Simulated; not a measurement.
ZnIn₁₅O₂₄ (cell with a defect)

```yaml
crystal:
  lattice:
    - [-5.51244, -3.18261, 4.84570]
    - [5.51244, -3.18261, 4.84570]
    - [0.00000, 6.36521, 4.84570]
  atoms:
    - { symbol: Zn, position: [0.64276, 0.64276, 0.64276] }
    - { symbol: In, position: [0.14308, 0.14232, 0.64421] }
    - { symbol: In, position: [0.14232, 0.64421, 0.14308] }
    - { symbol: In, position: [0.64421, 0.14308, 0.14232] }
    - { symbol: In, position: [0.85364, 0.85364, 0.85364] }
    - { symbol: In, position: [0.36038, 0.36004, 0.85648] }
    - { symbol: In, position: [0.36004, 0.85648, 0.36038] }
    - { symbol: In, position: [0.85648, 0.36038, 0.36004] }
    - { symbol: In, position: [0.35738, 0.35738, 0.35738] }
    - { symbol: In, position: [0.85418, 0.85510, 0.36198] }
    - { symbol: In, position: [0.85510, 0.36198, 0.85418] }
    - { symbol: In, position: [0.36198, 0.85418, 0.85510] }
    - { symbol: In, position: [0.14199, 0.14199, 0.14199] }
    - { symbol: In, position: [0.64234, 0.64172, 0.14500] }
    - { symbol: In, position: [0.64172, 0.14500, 0.64234] }
    - { symbol: In, position: [0.14500, 0.64234, 0.64172] }
    - { symbol: O, position: [0.60212, 0.24966, 0.39696] }
    - { symbol: O, position: [0.10235, 0.75115, 0.39825] }
    - { symbol: O, position: [0.10056, 0.25242, 0.89781] }
    - { symbol: O, position: [0.60423, 0.74391, 0.89704] }
    - { symbol: O, position: [0.24966, 0.39696, 0.60212] }
    - { symbol: O, position: [0.74391, 0.89704, 0.60423] }
    - { symbol: O, position: [0.75115, 0.39825, 0.10235] }
    - { symbol: O, position: [0.25242, 0.89781, 0.10056] }
    - { symbol: O, position: [0.39696, 0.60212, 0.24966] }
    - { symbol: O, position: [0.89781, 0.10056, 0.25242] }
    - { symbol: O, position: [0.89704, 0.60423, 0.74391] }
    - { symbol: O, position: [0.39825, 0.10235, 0.75115] }
    - { symbol: O, position: [0.40525, 0.74500, 0.60356] }
    - { symbol: O, position: [0.89814, 0.24792, 0.60203] }
    - { symbol: O, position: [0.89679, 0.74953, 0.10219] }
    - { symbol: O, position: [0.39852, 0.25076, 0.10125] }
    - { symbol: O, position: [0.60356, 0.40525, 0.74500] }
    - { symbol: O, position: [0.10219, 0.89679, 0.74953] }
    - { symbol: O, position: [0.10125, 0.39852, 0.25076] }
    - { symbol: O, position: [0.60203, 0.89814, 0.24792] }
    - { symbol: O, position: [0.74500, 0.60356, 0.40525] }
    - { symbol: O, position: [0.25076, 0.10125, 0.39852] }
    - { symbol: O, position: [0.24792, 0.60203, 0.89814] }
    - { symbol: O, position: [0.74953, 0.10219, 0.89679] }
```

Spin-polarised.

The calculation used an electronic-structure code, DFT PBEsol, scalar-relativistic, plane waves, PAW.

What will maps of the valence pseudo-density and electron localisation function show?

Answer. Zn–O (2.06 Å): the density is about 0.49 e/Å³ at the midpoint; the ELF peaks at about 0.85 in the valence shell of O, 0.6 Å from its nucleus, and is about 0.25 at the midpoint (no shared electron pair shows on this line).
In–O (2.12 Å): ρ is about 0.56 e/Å³ halfway; the ELF peaks at about 0.85 in the valence shell of O, 0.6 Å from its nucleus, and is about 0.15 at the midpoint; no localised pair shows between them.
In–O (2.22 Å): the density is about 0.45 e/Å³ at the midpoint; the ELF peaks at about 0.85 in the valence shell of O, 0.6 Å from its nucleus, and is about 0.15 at the midpoint (no localised pair shows between them).

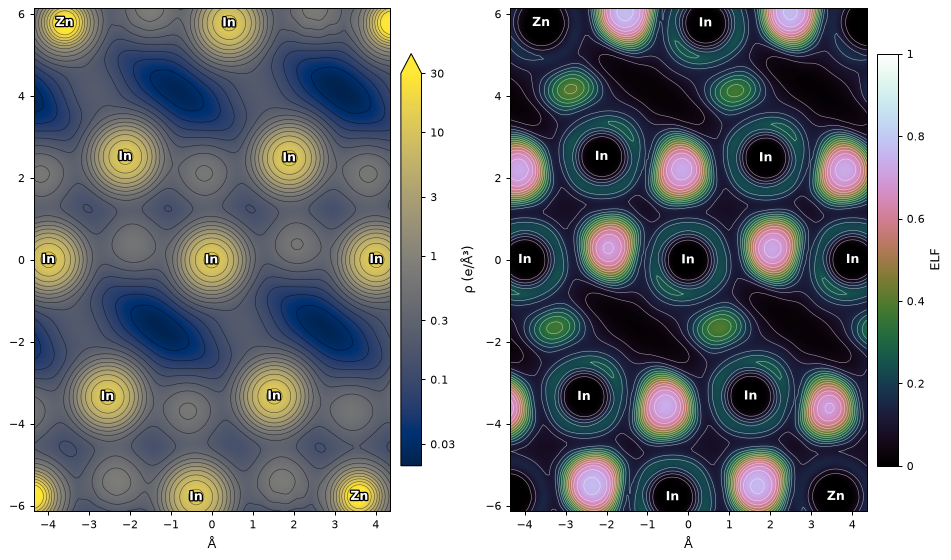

Computed valence pseudo-density and electron localisation function on the (101̄) plane of the calculation cell, in this order. Atoms just off the plane (O, 0.8 Å away) can leave unmarked features too.

Core electrons are frozen (PAW), and the valence fields are smoothed inside the atomic spheres.

Run time: the PBEsol relaxation behind this (40 atoms in its input) took 84 s of wall time on 8 threads of Arm Neoverse V1, with a peak memory of 2.4 GiB. Launch command: `dft run input.yaml --threads 8 --pin off --max-ram 16384MiB --backend cpu --events-out ev --progress --plain --runs-dir out`. The host was shared, and the program was a development build.
